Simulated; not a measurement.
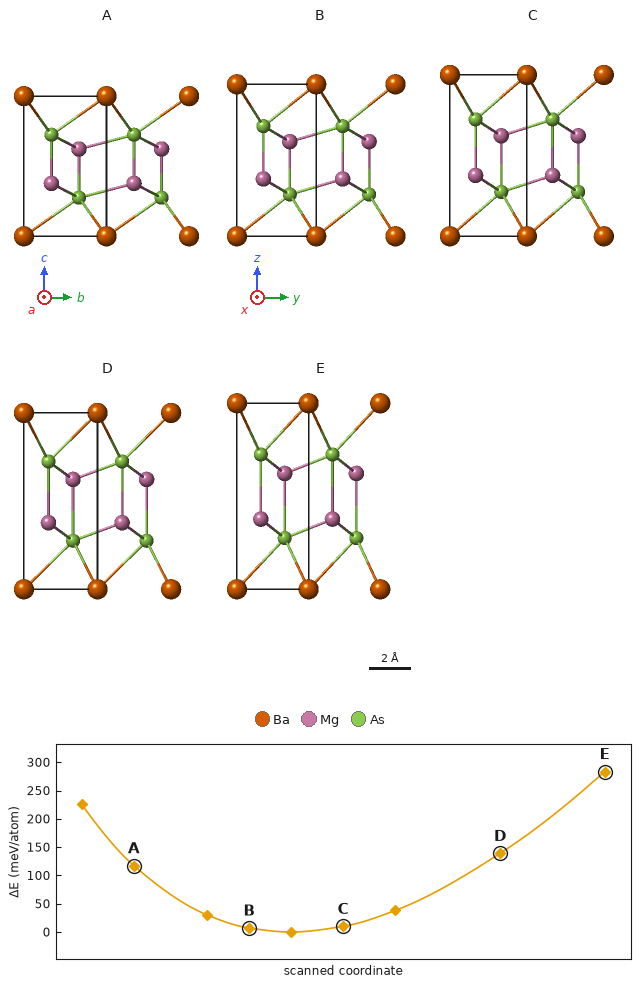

Frames of a one-coordinate scan of solid BaMg₂As₂ (P-3m1). x, y and z are the Cartesian axes of the input. Style: ball-and-stick. Shown: the cell of the calculation, repeated 1 × 2 × 1 with one cell outlined, along the a axis.

Method: DFT PBE, scalar-relativistic, plane waves, PAW. Settings: plane-wave cutoff 420 eV; k-point mesh 9 × 9 × 4; occupations gaussian; smearing width 0.05 eV; no spin polarisation. Energies (free energies at the smearing named) are counted from the cell as listed in its source, which wasn't relaxed.

### What is being scanned?

The ratio of the cell's length along z to its lengths across, counted as 1 for the reference, is changed at fixed volume (a c/a path), with the atoms kept at their fractional coordinates. In the frames the relative ratio is 0.85 (A), 0.96 (B), 1.05 (C), 1.20 (D), 1.30 (E). Of the computed points the lowest is at the relative ratio 1.00, 0.0 meV/atom. The distortion keeps the space group P-3m1. At the relative ratio 1.30 the cell of the drawing goes a 4.493 → 4.117 Å, b 4.493 → 4.117 Å, c 7.770 → 9.255 Å. The band gap on the mesh, 1.12 eV in the reference, closes at 1.30.

Timing: 9 of the runs behind this (PBE single point; inputs of 5 atoms) needed 6.6 to 7.5 s of wall time each (median 7 s), on one thread (processor not recorded). The program was a development build.
